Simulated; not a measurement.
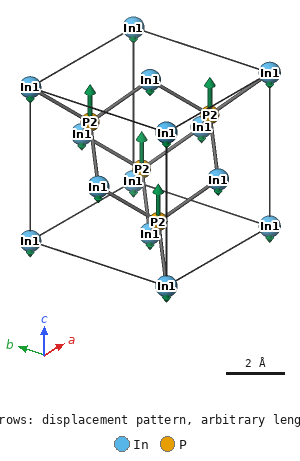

The lowest optical mode of solid InP, space group F-43m (No. 216), at the zone centre. Displacements are drawn as green arrows; their common scale and sign are arbitrary. The picture is a ball-and-stick view of the conventional cell (4 times the calculation's cell), seen from a free direction. Lengths and directions refer to the drawn axes.

All numbers below come from DFT PBE, scalar-relativistic, plane waves, PAW. (plane-wave cutoff 420 eV; k-point mesh 10 × 10 × 10; occupations gaussian; smearing width 0.05 eV; no spin polarisation)

Frequencies are those without the non-analytic (LO–TO) term.

> Is the structure stable against all modes at this point?

Yes: this softest mode has a real frequency, and so have all others here. That speaks for this wave vector alone: the rest of the zone isn't judged here. This is the T₂ mode (triply degenerate; one member of the set is drawn) at 284 cm⁻¹, the only optical level, infrared- and Raman-active by symmetry. The P sublattice moves against the In sublattice, along c; the kinetic energy is shared as P 79 %, In 21 %.

The PBE phonon run behind this took 14 s (wall time) on 2 threads of Arm Neoverse V1, with a peak memory of 0.45 GiB. Command: `dft run input.yaml --threads 2 --pin off --max-ram 5120MiB --backend cpu --events-out ev --progress --plain --runs-dir out`. The host was shared, so the time is rough. The program was a development build.
